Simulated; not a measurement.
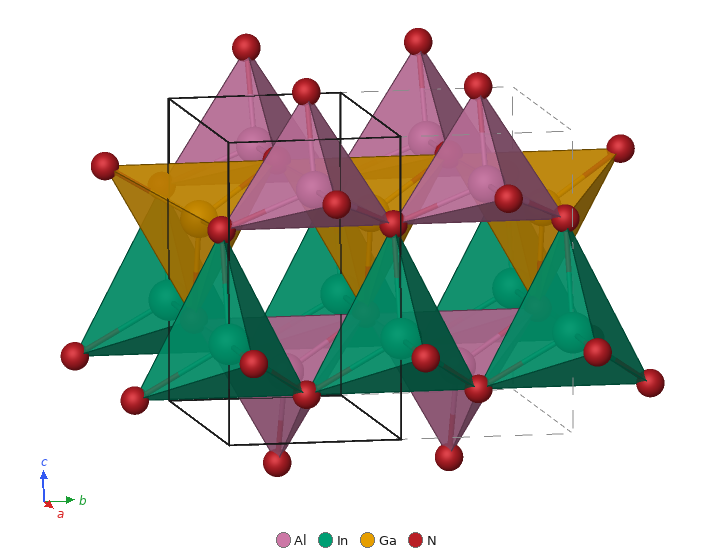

We look at a polyhedral model of the crystal slightly off an axis. A block of 1×2×1 cells is shown, with one conventional unit cell in solid outline. Some neighbours outside the box are added.

The cell is given by a = 5.24 Å, b = 3.22 Å, c = 5.61 Å, α = 90.00°, β = 90.33°, γ = 90.00°.

The composition is Al2InGaN4.

### Give the space group.

Pm (No. 6).

### How many neighbours does Ga have, and of what kind?

Each Ga has four N in a tetrahedral arrangement at about 2.0 Å.

### What lies around Al?

Four N in a distorted tetrahedral arrangement at about 1.8 to 1.9 Å.

### How far does the bonding extend?

The bonds build a three-dimensional framework.

### How highly coordinated are the atoms?

Within bonding distance, the neighbour counts come to N 4.

### Identify the polyhedra and their connectivity.

The polyhedra are AlN4 tetrahedra, GaN4 tetrahedra and InN4 tetrahedra; they share corners.

Origin of the cell: a structure listed in the Materials Project, with elements exchanged, so it need not be a known form of the compound. Relaxation method: DFT PBEsol, scalar-relativistic, plane waves, PAW.

Cost: the PBEsol cell relaxation behind this (16 atoms in its input) took 3.7 min of wall time on 2 threads of AMD EPYC 9R45 (Zen 5), with a peak memory of 1.6 GiB. Command: `dft run input.yaml --threads 2 --pin off --max-ram 5120MiB --backend cpu --events-out ev --progress --plain --runs-dir out`. The host was shared with other jobs. The program was a development build.
